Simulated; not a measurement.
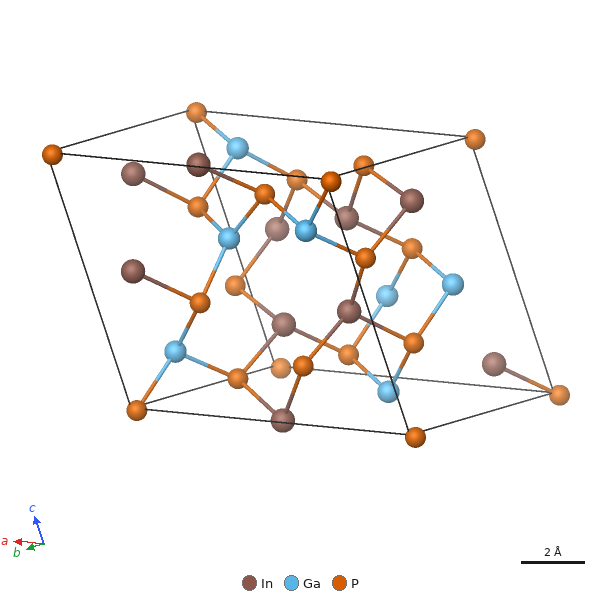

Ball-and-stick representation of a periodic structure, projected from a general direction. The frame is the supercell; atoms at its boundary are shown with their periodic copies. The host is InGaP2, in a cell of 28 sites, and the cell carries a charge of +2.

What kind of defect was put in?

A phosphorus vacancy. Around the empty site lie three In and one Ga at about 2.5 to 2.8 Å.

Results below were computed with an electronic-structure code, DFT PBE, scalar-relativistic, plane waves, PAW; the settings were a kinetic-energy cutoff of 420 eV, k-points on a 2×2×2 grid, Gaussian smearing of 0.01 eV, collinear spins.

Does the defect leave unpaired spin?

Yes, 1.0 μB in the cell.

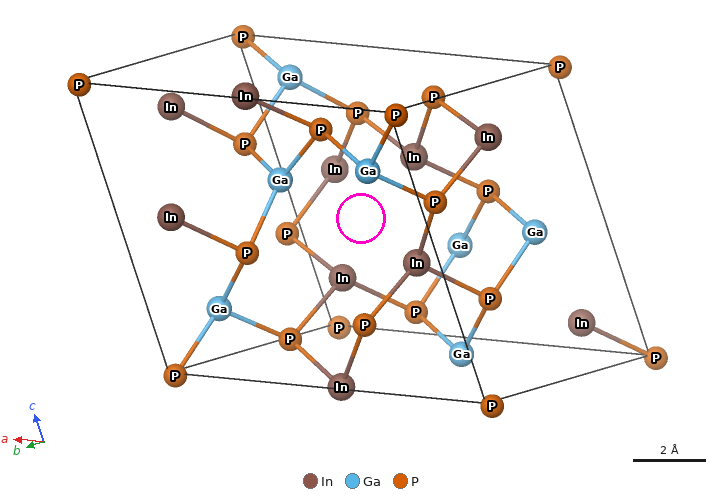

The same cell with a ring at the defect's site.

The atoms were relaxed in the host's cell with the program, DFT PBE, scalar-relativistic, plane waves, PAW.

The PBE relaxation behind this (27 atoms in its input) took 2.4 min of wall time on 4 threads of Arm Neoverse V1, with a peak memory of 2.3 GiB. The machine was shared, so the time is rough. The program was a development build.
